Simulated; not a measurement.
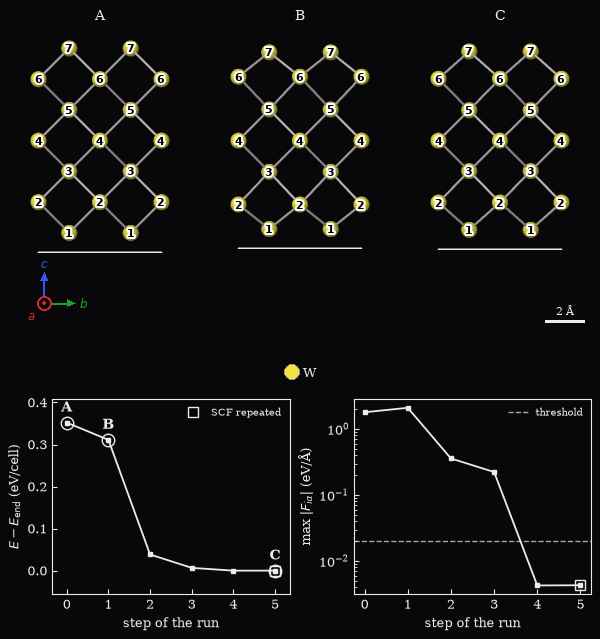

Frames of a relaxation of a slab of composition W (cut from the Im-3m phase), marked on the history of the run. A ball-and-stick model of the 3 × 2 repeat of the cell, outlined in the plane, without the vacuum, seen along the a axis.

Case: (1 0 0) slab, atoms relaxed. The slab is the (1 0 0) face of W.

Level of theory: DFT PBE, scalar-relativistic, plane waves, PAW.

Input
```yaml
crystal:
  lattice:
    - [3.1835586448, 0.0, 0.0]
    - [0.0, 3.1835586448, 0.0]
    - [0.0, 0.0, 24.5506759344]
  atoms:
    - { symbol: W, position: [0.5, 0.5, 0.3054905706] }
    - { symbol: W, position: [0.0, 0.0, 0.3703270471] }
    - { symbol: W, position: [0.5, 0.5, 0.4351635235] }
    - { symbol: W, position: [0.0, 0.0, 0.5] }
    - { symbol: W, position: [0.5, 0.5, 0.5648364765] }
    - { symbol: W, position: [0.0, 0.0, 0.6296729529] }
    - { symbol: W, position: [0.5, 0.5, 0.6945094294] }
basis:
  ecutwfc: 420
kpoints:
  mp_grid: { grid: [11, 11, 1] }
hamiltonian:
  xc: pbe
scf:
  occupations: { method: gaussian, width: 0.1 }
output:
  forces: true
  eigenvalues: true
  write_density: true
  write_potential: true
  elf: true
  volumetric_format: npy
relax:
  adjacent_minimum: "off"
  f_tol: 0.02
  max_steps: 60
efield:
  axis: 3
  dipole_correction: true
  ramp_width: 0.04
```

Run as
```bash
dft run input.yaml --threads 1 --pin off --max-ram 2560MiB --backend cpu --events-out ev --progress --plain --runs-dir out
```

Question: Describe the path.

Answer: The largest moves, 0.16 Å, are those of W1 and W7. W1 goes along the normal (+c). The cell doesn't change. Among the contacts that change: W1–W3 3.184 → 3.041 Å, W1–W2 2.757 → 2.659 Å, W3–W5 3.184 → 3.154 Å, W2–W3 2.757 → 2.777 Å. Bond angles that change, for instance: W2–W1–W2 109.5° → 115.7°, W2–W1–W2 70.5° → 73.6°. The energy falls by 0.352 eV per cell of the calculation in 4 accepted moves (5 points after the start). The largest force component goes from 1.8 to 0.0043 eV/Å. 1 step only repeated the SCF at the same geometry. From step 0 to 1: W atoms move most (0.20 Å), energy −41.1 meV per cell of the calculation. From step 1 to 5: W atoms move most (0.10 Å), energy −0.311 eV per cell of the calculation.

The PBE relaxation behind this (7 atoms in its input) needed 3.8 min (wall time) on one thread of virtual AMD Turin (Zen 5), with a peak memory of 0.61 GiB. The host was shared, so the time is rough. The program was a development build.
